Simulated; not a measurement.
## Geometry relaxation, with input and output: SnO (part 2 of 2)

SnO (Cmce, 8 atoms in the cell); DFT PBE+D3(BJ), scalar-relativistic, plane waves, PAW, PAW set soft_1, no spin polarisation; cutoff 420 eV, 10×10×4 k-mesh, Gaussian smearing of 0.02 eV. The structure derives from a Materials Project entry.

Geometry of the input (Å; fractional positions):
```
2.7369  -2.7378  0.0000
2.7369  2.7378  0.0000
0.0000  0.0000  10.2220
Sn 0.7365  0.2635  0.8639
Sn 0.2635  0.7365  0.1361
Sn 0.7635  0.2365  0.3639
Sn 0.2365  0.7635  0.6361
O  0.2619  0.2381  0.2500
O  0.7381  0.7619  0.7500
O  0.2381  0.2619  0.7500
O  0.7619  0.7381  0.2500
```

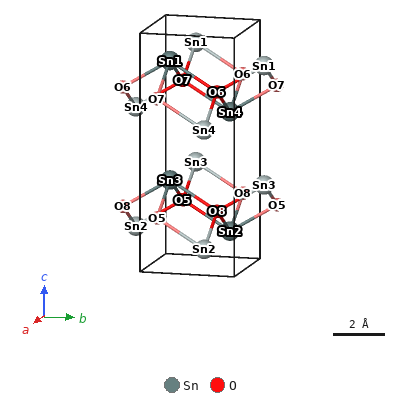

The geometry at step 4 of the log (ball-and-stick view of the cell of the calculation, seen slightly off an axis; neighbours outside the cell are drawn fainter; atoms are numbered from 1 in the order of the input).

## Log, continued
```
relax step   8: F+E_penalty+E_count = -26368.96212649 eV  Δ(F+E_penalty+E_count) = -5.664e-4 eV  max|allowed force component| = 2.641e-3 eV/Å  Δτ_max = 0.0029 Å  P = -0.003 GPa  Ω = 140.135 Å³  energy of the carried Pulay correction = +9.013e-4 eV  (5 SCF iters, dr2 threshold 7.01e-9 eV, accepted)
iter 1 solved again at ethr=1.25e-7 eV; its pass at ethr=3.10e-3 eV (dr2=1.00e-4 eV) is discarded
SCF iter   1: F=—  HF=-26368.961354 eV  |F-HF|=—  |Δ(HF+E_count)|=         —  Δρ=2.65e-5  dr2=2.04e-7  ethr=1.25e-7  ⟨swp⟩=3.2  Hψ=31651  notcnv=0
preconditioner: auto → LDOS  [insulator: Δε(μ)=0.244 eV  Ē_g=18.033 eV  σ=0.020 eV  W_gap=0.69  n_scr=38 (ndim 8)  ℏωp=28.1 eV  f_vac=0.013  D(μ)=0.94/eV (n_scr^D=2)  ε∞_Penn≈3.4  β→1.0]
SCF iter   2: F=—  HF=-26368.961306 eV  |F-HF|=—  |Δ(HF+E_count)|=   4.82e-5  Δρ=1.41e-5  dr2=2.68e-7  ethr=2.55e-10  ⟨swp⟩=3.0  Hψ=8896  notcnv=0
SCF iter   3: F=—  HF=-26368.961306 eV  |F-HF|=—  |Δ(HF+E_count)|=   6.32e-8  Δρ=3.51e-6  dr2=1.07e-8  ethr=2.55e-10  ⟨swp⟩=3.0  Hψ=9420  notcnv=0
SCF iter   4: F=—  HF=-26368.961306 eV  |F-HF|=—  |Δ(HF+E_count)|=   1.00e-9  Δρ=5.84e-7  dr2=3.21e-10  ethr=1.34e-11  ⟨swp⟩=2.0  Hψ=6188  notcnv=0
SCF iter   5: F=-26368.961306 eV  HF=-26368.961306 eV  |F-HF|=7.28e-12  |Δ(HF+E_count)|=  1.09e-11  Δρ=1.04e-7  dr2=4.83e-12  ethr=1.00e-12  ⟨swp⟩=5.5  Hψ=17561  notcnv=0
SCF 9 converged in 5 iterations: F = -26368.961306 eV  dr2 = 4.83e-12
relax step   9: F+E_penalty+E_count = -26368.96130624 eV  Δ(F+E_penalty+E_count) = +8.202e-4 eV  max|allowed force component| = 2.706e-3 eV/Å  Δτ_max = 0.0000 Å  P = -0.011 GPa  Ω = 140.135 Å³  stress off target by 1.41e-2 GPa  SCF on the basis re-selected at this cell (its energy is not comparable with the rows above)  (5 SCF iters)
```

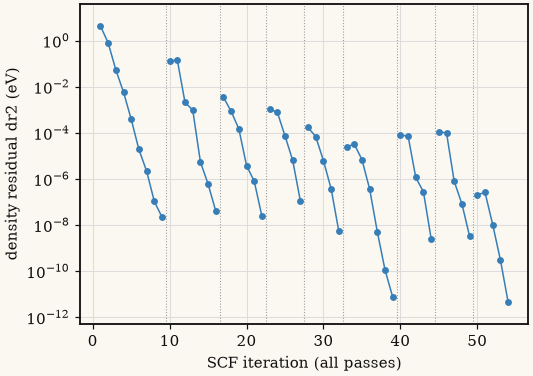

Convergence of the self-consistent field: density residual dr2 against the SCF iteration. The dotted lines part the SCF passes of the relaxation: geometry steps, rejected trials and re-solves on a re-selected basis. The 9 passes take 5 to 9 iterations each, 54 in all.

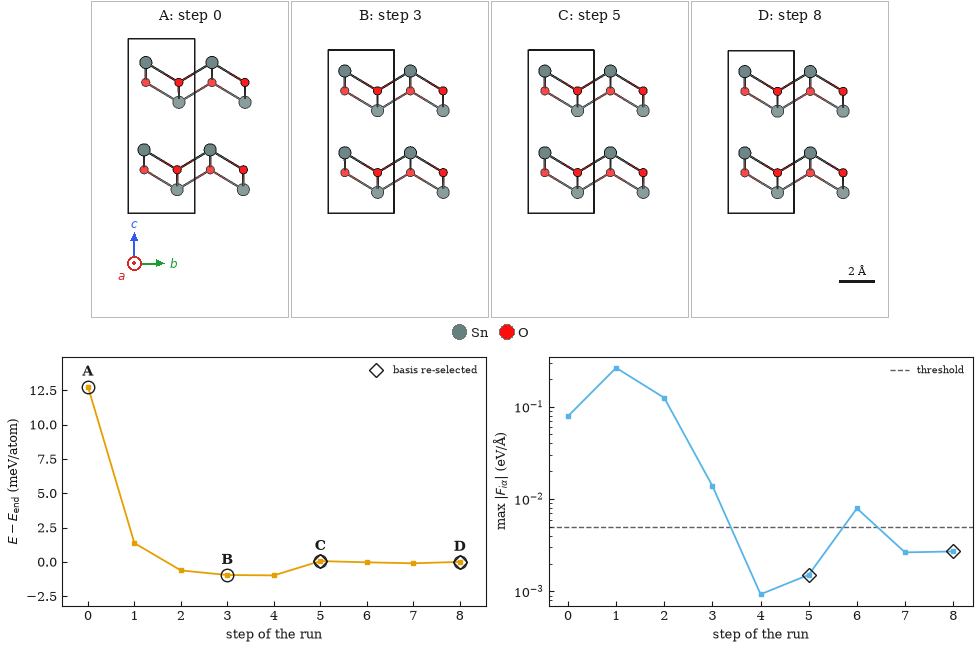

Frames of the relaxation (ball-and-stick view of the cell of the calculation, repeated 1 × 2 × 1, along the a axis) above the curves, on which the letters mark them (the first geometry is step 0 here and step 1 in the log).

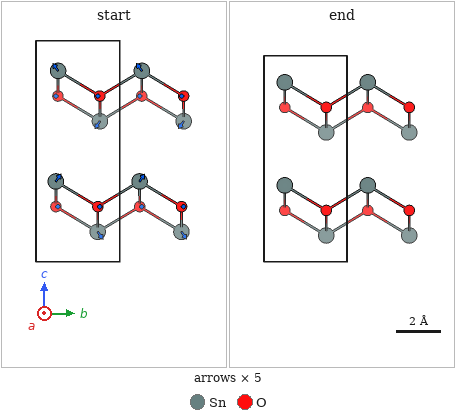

Before (left) and after (right) the relaxation, at one scale (ball-and-stick view of the cell of the calculation, repeated 1 × 2 × 1, along the a axis). The blue arrows give the displacements (without the part carried along by the change of the cell), magnified 5 times. The largest moves relative to the cell, 0.10 Å, are those of Sn1, Sn2, Sn3 and Sn4. Largest moves by element: Sn 0.10 Å, O 0.06 Å. Cell: a = b 3.871 → 3.836 Å (−0.9 %), c 10.222 → 9.522 Å (−6.8 %). Volume −8.5 %. Among the contacts that change: Sn1–O6 2.264 → 2.241 Å. The space group (tolerance 0.01 Å) goes from Cmce (No. 64) to P4/nmm (No. 129). The energy falls by 12.9 meV per atom in 6 geometry steps. Largest force component: 0.079 eV/Å at the start, 0.0027 eV/Å at the end. The pressure goes from −2.23 to −0.01 GPa. The energy change given includes the shifts at the re-selections in mid-walk, which come without any move. A last SCF at the same geometry on a re-selected plane-wave basis shifts the energy by +0.1 meV per atom. (Atoms are counted from 1 in the order of the input.)

```
basis re-selected at this cell: Δ(F+E_penalty+E_count) = +8.202e-4 eV, ΔP = -0.008 GPa vs the last step (what re-selecting the basis moved, of the pressure what is left beyond the Pulay correction that the steps carried, after the strain that the cell walked since its last selection, with what the two solves' SCF thresholds leave and, on support functions, any second-order correction that the steps lacked; it is no measure of the basis error at this ecutwfc). This SCF's stress stands 1.41e-2 GPa from its target on what of the cell is left free (relax.cell.stress_tol is 5.00e-2 GPa) and its largest allowed force component is 2.71e-3 eV/Å (relax.f_tol is 5.00e-3 eV/Å): within both
SCF converged after 5 iterations
Free energy (F): -26368.961306 eV
Harris-Foulkes:  -26368.961306 eV  (|F-HF|=7.28e-12)
Internal energy: -26368.961118 eV  (E = F + TS)
E sigma→0 (E₀):  -26368.961212 eV
Entropy (-TS):   -0.000188 eV (-0.023 meV/atom)
Fermi energy:    9.959744 eV
--- Per-component energies (eV) ---
  E_band       = -364.124947
  E_kinetic    = 1344.021790
  E_local      = -5850.014960  (includes V_loc(G=0)·N_el)
  E_nonlocal   = 790.089156
  E_hartree    = 2751.161365
  E_xc         = -789.417427
  E_vxc        = -685.607638  (∫ρ·V_xc dr)
  E_paw        = -18127.421913  (= ΣΔE_a)
  E_vpaw       = -1464.940205  (= ΣTr[D̂ρ^β])
  E_aug_tail   = 0.004152  (compensation charges beyond the density's cutoff)
  E_ewald      = -6485.504088
  E_disp       = -1.879193  (pairwise vdW)
  E_smearing   = -0.000188  (= −TS)
  E_closure    = 0.000000  (closes the sum)
  Σ components = -26368.961306   (vs F -26368.961306, Δ=0.00e0)
--- Forces (eV/Å), atoms counted from 1 ---
  atom   1  Sn     0.00000000    -0.00000657     0.00270634
  atom   2  Sn     0.00000000     0.00000657    -0.00270634
  atom   3  Sn     0.00000000     0.00000657     0.00270634
  atom   4  Sn     0.00000000    -0.00000657    -0.00270634
  atom   5  O      0.00000000    -0.00003627    -0.00000000
  atom   6  O      0.00000000     0.00003627    -0.00000000
  atom   7  O      0.00000000     0.00003627     0.00000000
  atom   8  O      0.00000000    -0.00003627     0.00000000
  max |Σ_I F_I| component: 0.00e0 eV/Å
--- Stress (GPa, compression-positive) ---
       -0.009489       0.000000       0.000000
        0.000000      -0.009477       0.000000
        0.000000       0.000000      -0.014129
  P = ⅓ Tr σ = -0.0110 GPa (-0.110 kbar)
--- Band table (eV; the first three rows and the last of 93) ---
  k-point 0: bands = ["-11.9809", "-11.9601", "-11.5996", "-11.5832", "-11.5832", "-11.5789", "-11.5488", "-11.5457", "-11.5457", "-11.5341", "-11.5273", "-11.5129", "-11.5067", "-11.5048", "-11.5005", "-11.5005", "-11.4913", "-11.4794", "-11.4593", "-11.4593", "-10.0384", "-9.9955", "-7.5243", "-7.5233", "0.8280", "2.5426", "3.1964", "3.8656", "3.8656", "4.0021", "4.0021", "6.5283", "6.6117", "6.8870", "6.8870", "6.9049", "6.9049", "6.9454", "7.8614", "9.9528", "11.7226", "12.1449", "12.7779", "12.7779", "13.5117", "14.4757", "14.4757", "14.6503"]
  k-point 1: bands = ["-11.9780", "-11.9633", "-11.5964", "-11.5818", "-11.5794", "-11.5794", "-11.5544", "-11.5544", "-11.5468", "-11.5329", "-11.5319", "-11.5165", "-11.5072", "-11.4954", "-11.4933", "-11.4912", "-11.4912", "-11.4813", "-11.4637", "-11.4637", "-10.0322", "-10.0018", "-7.5242", "-7.5235", "0.9628", "1.9704", "3.8849", "3.8849", "3.9260", "3.9814", "3.9814", "6.1368", "6.5402", "6.5993", "6.8901", "6.8901", "6.9027", "6.9027", "8.5860", "9.8435", "11.6683", "11.9422", "12.9341", "12.9341", "13.7540", "14.0193", "14.0193", "14.6370"]
  k-point 2: bands = ["-11.9708", "-11.9708", "-11.5890", "-11.5890", "-11.5688", "-11.5688", "-11.5688", "-11.5688", "-11.5410", "-11.5410", "-11.5257", "-11.5257", "-11.4991", "-11.4991", "-11.4869", "-11.4869", "-11.4756", "-11.4756", "-11.4756", "-11.4756", "-10.0171", "-10.0171", "-7.5238", "-7.5238", "1.3564", "1.3564", "3.9324", "3.9324", "3.9324", "3.9324", "5.0054", "5.0054", "6.5693", "6.5693", "6.8967", "6.8967", "6.8967", "6.8967", "9.4034", "9.4034", "11.6831", "11.6831", "13.3780", "13.3780", "13.3780", "13.3780", "14.2758", "14.2758"]
  k-point 92: bands = ["-11.9025", "-11.9025", "-11.9025", "-11.9025", "-11.5599", "-11.5599", "-11.5599", "-11.5599", "-11.5236", "-11.5236", "-11.5236", "-11.5236", "-11.4705", "-11.4705", "-11.4705", "-11.4705", "-11.4582", "-11.4582", "-11.4582", "-11.4582", "-8.3987", "-8.3987", "-8.3987", "-8.3987", "1.1207", "1.1207", "1.1207", "1.1207", "4.7362", "4.7362", "4.7362", "4.7362", "7.5538", "7.5538", "7.5538", "7.5538", "7.6100", "7.6100", "7.6100", "7.6100", "10.8582", "10.8582", "10.8582", "10.8582", "15.1319", "15.1319", "15.1319", "15.1319"]
--- Relaxed structure (7 steps of the walk, 7 accepted, 2 SCFs on fresh bases) ---
  F+E_penalty+E_count = -26368.96130624 eV   max|allowed force component| = 2.706e-3 eV/Å   (the final SCF, on the basis selected at the relaxed cell)
  cell:  # Å, volume = 140.1353 Å³
    - [2.712592772112961, -2.7125925863808584, 0.0]
    - [2.712592772112961, 2.7125925863808584, 0.0]
    - [0.0, 0.0, 9.522444769071868]
  atoms:
    - { symbol: Sn, position: [0.7500039569674664, 0.24999604303253348, 0.871627387753193] }
    - { symbol: Sn, position: [0.24999604303253348, 0.7500039569674664, 0.1283726122468071] }
    - { symbol: Sn, position: [0.7499960430325335, 0.25000395696746647, 0.3716273877531929] }
    - { symbol: Sn, position: [0.25000395696746647, 0.7499960430325335, 0.6283726122468071] }
    - { symbol: O, position: [0.2499948002334817, 0.2500051997665183, 0.25] }
    - { symbol: O, position: [0.7500051997665182, 0.7499948002334815, 0.75] }
    - { symbol: O, position: [0.2500051997665183, 0.2499948002334817, 0.75] }
    - { symbol: O, position: [0.7499948002334815, 0.7500051997665182, 0.25] }
```

## Trajectory as extended XYZ (Å, eV, eV/Å), 9 frames, from step=1 to step=9
```
8
Lattice="2.7369 -2.7378 0.0000 2.7369 2.7378 0.0000 0.0000 0.0000 10.2220" Properties=species:S:1:pos:R:3:forces:R:3 step=1 energy=-26368.85920 pressure_GPa=-2.23
Sn    2.7369   -1.2952    8.8303    0.0000  -0.0485  -0.0788
Sn    2.7369    1.2952    1.3916    0.0000   0.0485   0.0788
Sn    2.7369   -1.4426    3.7193    0.0000   0.0485  -0.0788
Sn    2.7369    1.4426    6.5026    0.0000  -0.0485   0.0788
O     1.3685   -0.0654    2.5555    0.0000   0.0000   0.0000
O     4.1054    0.0654    7.6665    0.0000   0.0000   0.0000
O     1.3685    0.0654    7.6665    0.0000   0.0000   0.0000
O     4.1054   -0.0654    2.5555    0.0000   0.0000   0.0000
8
Lattice="2.6928 -2.6939 0.0000 2.6928 2.6939 0.0000 0.0000 0.0000 9.7263" Properties=species:S:1:pos:R:3:forces:R:3 step=2 energy=-26368.95035 pressure_GPa=-0.26
Sn    2.6928   -1.3512    8.4797    0.0000  -0.0153  -0.2636
Sn    2.6928    1.3512    1.2467    0.0000   0.0153   0.2636
Sn    2.6928   -1.3427    3.6165    0.0000   0.0153  -0.2636
Sn    2.6928    1.3427    6.1098    0.0000  -0.0153   0.2636
O     1.3464    0.0101    2.4316    0.0000  -0.0232   0.0000
O     4.0393   -0.0101    7.2948    0.0000   0.0232   0.0000
O     1.3464   -0.0101    7.2948    0.0000   0.0232   0.0000
O     4.0393    0.0101    2.4316    0.0000  -0.0232   0.0000
8
Lattice="2.7045 -2.7041 0.0000 2.7045 2.7041 0.0000 0.0000 0.0000 9.5935" Properties=species:S:1:pos:R:3:forces:R:3 step=3 energy=-26368.96627 pressure_GPa=0.77
Sn    2.7045   -1.3500    8.3516    0.0000  -0.0142   0.1247
Sn    2.7045    1.3500    1.2419    0.0000   0.0142  -0.1247
Sn    2.7045   -1.3541    3.5549    0.0000   0.0142   0.1247
Sn    2.7045    1.3541    6.0386    0.0000  -0.0142  -0.1247
O     1.3523    0.0019    2.3984    0.0000  -0.0138   0.0000
O     4.0568   -0.0019    7.1951    0.0000   0.0138   0.0000
O     1.3523   -0.0019    7.1951    0.0000   0.0138   0.0000
O     4.0568    0.0019    2.3984    0.0000  -0.0138   0.0000
8
Lattice="2.7139 -2.7138 0.0000 2.7139 2.7138 0.0000 0.0000 0.0000 9.5665" Properties=species:S:1:pos:R:3:forces:R:3 step=4 energy=-26368.96897 pressure_GPa=-0.00
Sn    2.7139   -1.3598    8.3331    0.0000  -0.0086   0.0030
Sn    2.7139    1.3598    1.2335    0.0000   0.0086  -0.0030
Sn    2.7139   -1.3540    3.5498    0.0000   0.0086   0.0030
Sn    2.7139    1.3540    6.0167    0.0000  -0.0086  -0.0030
O     1.3569    0.0063    2.3916    0.0000  -0.0139   0.0000
O     4.0708   -0.0063    7.1749    0.0000   0.0139   0.0000
O     1.3569   -0.0063    7.1749    0.0000   0.0139   0.0000
O     4.0708    0.0063    2.3916    0.0000  -0.0139   0.0000
8
Lattice="2.7139 -2.7140 0.0000 2.7139 2.7140 0.0000 0.0000 0.0000 9.5617" Properties=species:S:1:pos:R:3:forces:R:3 step=5 energy=-26368.96917 pressure_GPa=-0.00
Sn    2.7139   -1.3577    8.3295    0.0000   0.0004   0.0009
Sn    2.7139    1.3577    1.2323    0.0000  -0.0004  -0.0009
Sn    2.7139   -1.3563    3.5486    0.0000  -0.0004   0.0009
Sn    2.7139    1.3563    6.0131    0.0000   0.0004  -0.0009
O     1.3570    0.0007    2.3904    0.0000  -0.0004   0.0000
O     4.0709   -0.0007    7.1713    0.0000   0.0004   0.0000
O     1.3570   -0.0007    7.1713    0.0000   0.0004   0.0000
O     4.0709    0.0007    2.3904    0.0000  -0.0004   0.0000
8
Lattice="2.7139 -2.7140 0.0000 2.7139 2.7140 0.0000 0.0000 0.0000 9.5617" Properties=species:S:1:pos:R:3:forces:R:3 step=6 energy=-26368.96083 pressure_GPa=-0.13
Sn    2.7139   -1.3577    8.3295    0.0000   0.0004   0.0015
Sn    2.7139    1.3577    1.2323    0.0000  -0.0004  -0.0015
Sn    2.7139   -1.3563    3.5486    0.0000  -0.0004   0.0015
Sn    2.7139    1.3563    6.0131    0.0000   0.0004  -0.0015
O     1.3570    0.0007    2.3904    0.0000  -0.0005   0.0000
O     4.0709   -0.0007    7.1713    0.0000   0.0005   0.0000
O     1.3570   -0.0007    7.1713    0.0000   0.0005   0.0000
O     4.0709    0.0007    2.3904    0.0000  -0.0005   0.0000
8
Lattice="2.7136 -2.7136 0.0000 2.7136 2.7136 0.0000 0.0000 0.0000 9.5397" Properties=species:S:1:pos:R:3:forces:R:3 step=7 energy=-26368.96156 pressure_GPa=-0.05
Sn    2.7136   -1.3570    8.3124    0.0000   0.0001   0.0079
Sn    2.7136    1.3570    1.2273    0.0000  -0.0001  -0.0079
Sn    2.7136   -1.3566    3.5425    0.0000  -0.0001   0.0079
Sn    2.7136    1.3566    5.9972    0.0000   0.0001  -0.0079
O     1.3568    0.0002    2.3849    0.0000  -0.0002   0.0000
O     4.0704   -0.0002    7.1548    0.0000   0.0002   0.0000
O     1.3568   -0.0002    7.1548    0.0000   0.0002   0.0000
O     4.0704    0.0002    2.3849    0.0000  -0.0002   0.0000
8
Lattice="2.7126 -2.7126 0.0000 2.7126 2.7126 0.0000 0.0000 0.0000 9.5224" Properties=species:S:1:pos:R:3:forces:R:3 step=8 energy=-26368.96213 pressure_GPa=-0.00
Sn    2.7126   -1.3563    8.3000    0.0000   0.0000   0.0026
Sn    2.7126    1.3563    1.2224    0.0000   0.0000  -0.0026
Sn    2.7126   -1.3563    3.5388    0.0000   0.0000   0.0026
Sn    2.7126    1.3563    5.9836    0.0000   0.0000  -0.0026
O     1.3563    0.0000    2.3806    0.0000   0.0000   0.0000
O     4.0689    0.0000    7.1418    0.0000   0.0000   0.0000
O     1.3563    0.0000    7.1418    0.0000   0.0000   0.0000
O     4.0689    0.0000    2.3806    0.0000   0.0000   0.0000
8
Lattice="2.7126 -2.7126 0.0000 2.7126 2.7126 0.0000 0.0000 0.0000 9.5224" Properties=species:S:1:pos:R:3:forces:R:3 step=9 energy=-26368.96131 pressure_GPa=-0.01
Sn    2.7126   -1.3563    8.3000    0.0000   0.0000   0.0027
Sn    2.7126    1.3563    1.2224    0.0000   0.0000  -0.0027
Sn    2.7126   -1.3563    3.5388    0.0000   0.0000   0.0027
Sn    2.7126    1.3563    5.9836    0.0000   0.0000  -0.0027
O     1.3563    0.0000    2.3806    0.0000   0.0000   0.0000
O     4.0689    0.0000    7.1418    0.0000   0.0000   0.0000
O     1.3563    0.0000    7.1418    0.0000   0.0000   0.0000
O     4.0689    0.0000    2.3806    0.0000   0.0000   0.0000
```

## Results in brief

| quantity | value |
| --- | --- |
| outcome | converged |
| space group (tolerance 0.01 Å) | Cmce (64) → P4/nmm (129) |
| electrons treated | 80 |
| free energy | −26368.9613 eV |
| Fermi energy | 9.960 eV |
| gap on the k-point mesh | none (metallic) |
| pressure | −0.01 GPa |
| final volume | 140.14 Å³ |
| largest force (length of the vector) at the end | 0.003 eV/Å |
| final cell | a = 3.836 Å, b = 3.836 Å, c = 9.522 Å, α = 90.00°, β = 90.00°, γ = 90.00° |
| hardware | 1 thread of Arm Neoverse V2, 24 GiB of memory available, shared host |
| wall time | 4.7 min |
| peak memory | 0.7 GiB |
